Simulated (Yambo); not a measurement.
System: wurtzite SiC, space group P6_3mc, 4 atoms in the cell; a = 3.076 Å, c = 5.048 Å (hexagonal axes). Starting point: PBE, PseudoDojo 0.4.1 SR PBE standard, no spin polarisation, no spin-orbit coupling, 6×6×4 k mesh, 1116 eV cutoff, fixed occupations (Yambo). Many-body step: HF with cutoff of exchange and Vxc 82 Ry.

In PBE the smallest gap over these k points is 2.33 eV, with direct gaps of 4.09 eV at M, 4.62 eV at Γ and 6.37 eV at K.

### What does HF give?

Over the k points that were corrected, the smallest gap goes from 2.33 eV in PBE (Γ to K) to 8.94 eV in HF (Γ to K), a change of +6.61 eV (+283 %). Counted from the valence top, the lowest empty level moves by +6.83 eV at M, +7.48 eV at Γ and +6.61 eV at K; over the 24 points that were corrected the shifts run from +6.61 to +7.71 eV: a spread of 1.10 eV on a mean of 7.16 eV, so one scissor shift doesn't describe this level. The top filled level also moves against the valence top, by −1.51 eV at K.

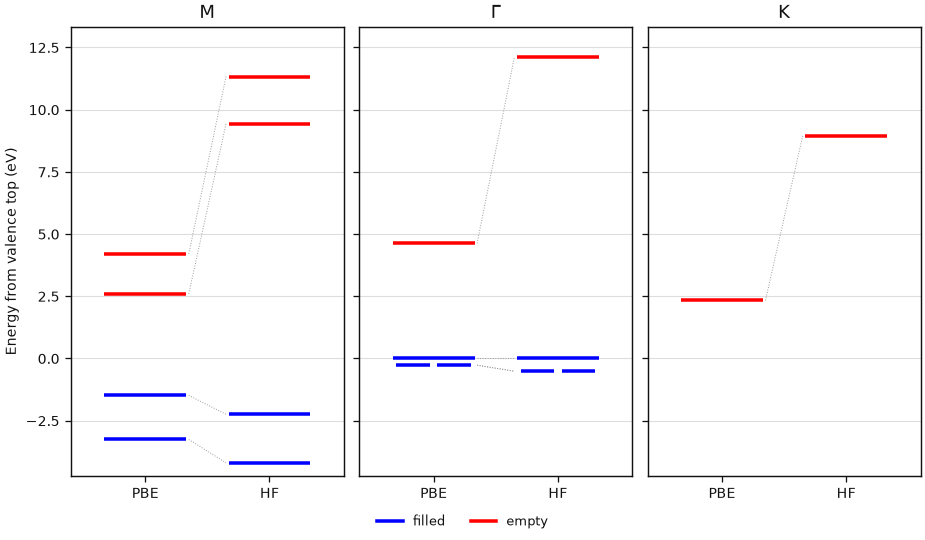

Levels at M, Γ and K in PBE and in HF, each set counted from its own valence top. Only the states that were corrected are drawn, so degenerate partners can be missing.

```
k point  PBE direct gap (eV)  HF direct gap (eV)
      M                 4.09               11.67
      Γ                 4.62               12.10
      K                 6.37               14.50
```

Hartree-Fock has no screening and overstates gaps by far. The k mesh is thin for exact exchange.

Run time: the Yambo run behind this (4 atoms in its input) needed 42 s of wall time on one thread of Arm Neoverse V1. The host was shared with other jobs, which can slow a run. The ground-state run before it isn't counted.
